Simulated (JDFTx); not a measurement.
Geometry relaxation of Sr2SnO4 (part 4 of 4)

The same run, continued: Sr2SnO4 (I4/mmm, 7 atoms in the cell); Kohn-Sham DFT of a periodic cell, LDA, PseudoDojo-SR-LDA-0.4.1-standard, no spin polarisation (JDFTx 1.7.0 (patched build)); cutoff 1142.88 eV, 4×4×4 k-mesh, fermi-dirac of 0.05 eV. The structure derives from an entry of the Crystallography Open Database.

Geometry of the input (Å; fractional positions):
```
-2.0185  2.0185  6.2650
2.0185  -2.0185  6.2650
2.0185  2.0185  -6.2650
Sn 0.0000  0.0000  0.0000
Sr 0.6470  0.6470  0.0000
Sr 0.3530  0.3530  -0.0000
O  0.5000  0.0000  0.5000
O  0.0000  0.5000  0.5000
O  0.8470  0.8470  -0.0000
O  0.1530  0.1530  0.0000
```

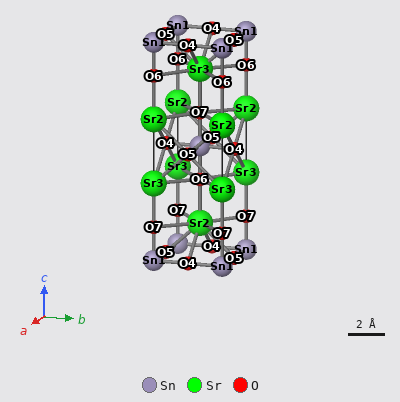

The starting structure (ball-and-stick view of the cell 2 times as large as that of the calculation, set on its symmetry axes, seen slightly off an axis; atoms are numbered from 1 in the order of the input).

### Summary

```json
{"quantity": "outcome", "value": "converged"}
{"quantity": "space group (tolerance 0.01 Å)", "value": "I4/mmm (139)"}
{"quantity": "electrons treated", "value": "58"}
{"quantity": "free energy", "value": "−5290.8115 eV"}
{"quantity": "gap on the k-point mesh", "value": "3.09 eV"}
{"quantity": "pressure", "value": "0.00 GPa"}
{"quantity": "final volume", "value": "99.95 Å³"}
{"quantity": "largest force (length of the vector) at the end", "value": "0.001 eV/Å"}
{"quantity": "final cell", "value": "a = 6.818 Å, b = 6.818 Å, c = 6.818 Å, α = 145.75°, β = 145.75°, γ = 49.22°"}
{"quantity": "wall time", "value": "39 min (CPU time 75 min)"}
{"quantity": "peak memory", "value": "0.53 GiB"}
```

### Remarks

Points of doubt noted for this run: coarse mesh.

Hardware used: 2 threads of Arm Neoverse V1. The host was shared with other jobs.
